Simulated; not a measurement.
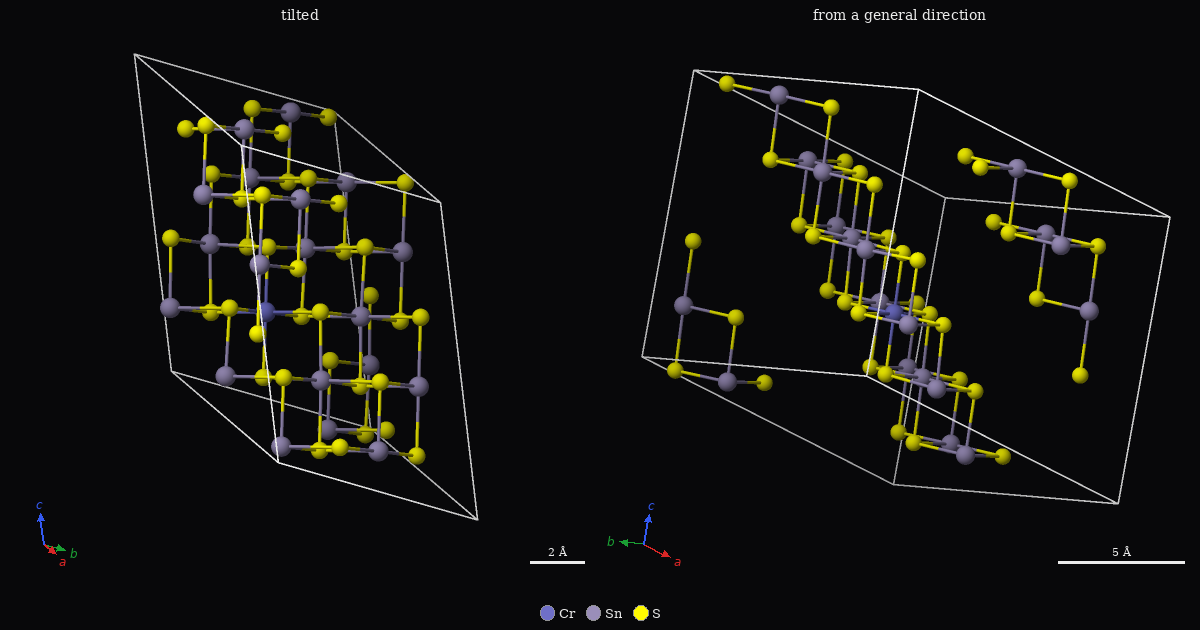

Structure drawing (ball-and-stick), viewed slightly off an axis and from a general direction. Atoms at the boundary of the supercell (the box) are drawn once for each face, edge or corner they touch. The host is SnS$_{2}$, in a cell of 48 sites, and the cell carries a charge of -1.

> What defect is present?

Chromium on a tin site (a substitutional impurity). It is bonded to six S in an octahedral arrangement at about 2.4 Å.

Level of theory and settings: DFT PBE, scalar-relativistic, plane waves, PAW, a kinetic-energy cutoff of 420 eV, k-points on a 1×1×1 grid, Gaussian smearing of 0.01 eV, collinear spins.

> Does the cell have a net magnetic moment?

Yes, 3.0 μB in the cell.

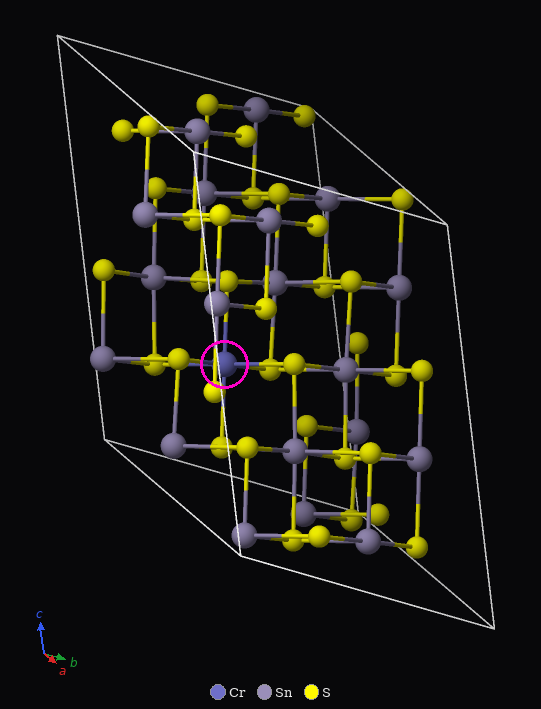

The same cell with a ring at the defect's site.

The atoms were relaxed in the host's cell with DFT PBE, scalar-relativistic, plane waves, PAW.

Timing: the PBE relaxation behind this (48 atoms in its input) took 68 s (wall time) on 4 threads of Intel Xeon at 2.5 GHz (Skylake/Cascade Lake), with a peak memory of 2.3 GiB. The machine was shared, so the time is rough. The program was a development build.
